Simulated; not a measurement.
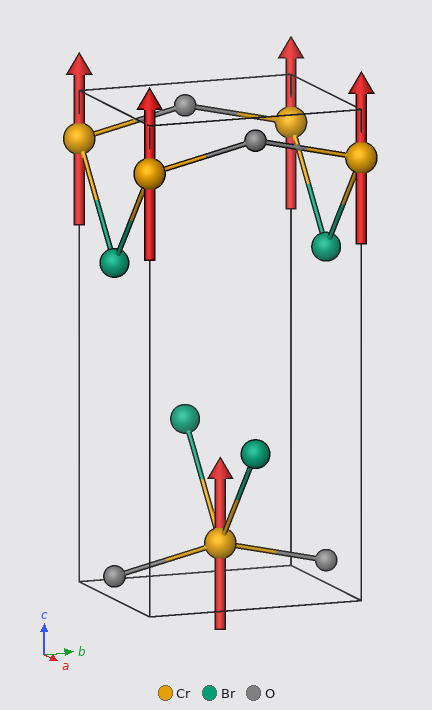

Drawn in the ball-and-stick manner and seen slightly off an axis. The lines enclose the simulation cell; boundary atoms appear with their images. Arrows are the site magnetic moments above 0.25 μB (those induced on non-metal atoms are left out); longer means larger, and red and blue are up and down (without spin-orbit coupling the axis itself is arbitrary).

This is the state reached for CrBrO. Computational set-up: DFT PBEsol, scalar-relativistic, plane waves, PAW, a kinetic-energy cutoff of 420 eV, a 12×10×4 mesh of k-points, Gaussian smearing of 0.02 eV, collinear spins.

What do the arrows say about the order?

Answer. Ferromagnetic (within this cell). Site moments: 2 Cr +2.4 μB. The net spin moment of the whole cell is 6.0 μB, including what lies between the atoms and on sites without an arrow.

The initial geometry was a structure as deposited in the Crystallography Open Database. What is shown is the relaxed result from the program, DFT PBEsol, scalar-relativistic, plane waves, PAW.

The PBEsol cell relaxation behind this (6 atoms in its input) took 5.7 min on one thread of Arm Neoverse V1, with a peak memory of 0.9 GiB. The command was `dft run input.yaml --threads 1 --pin off --max-ram 2560MiB --backend cpu --events-out ev --progress --plain --runs-dir out`. The host was shared, so the time is rough. The program was a development build.
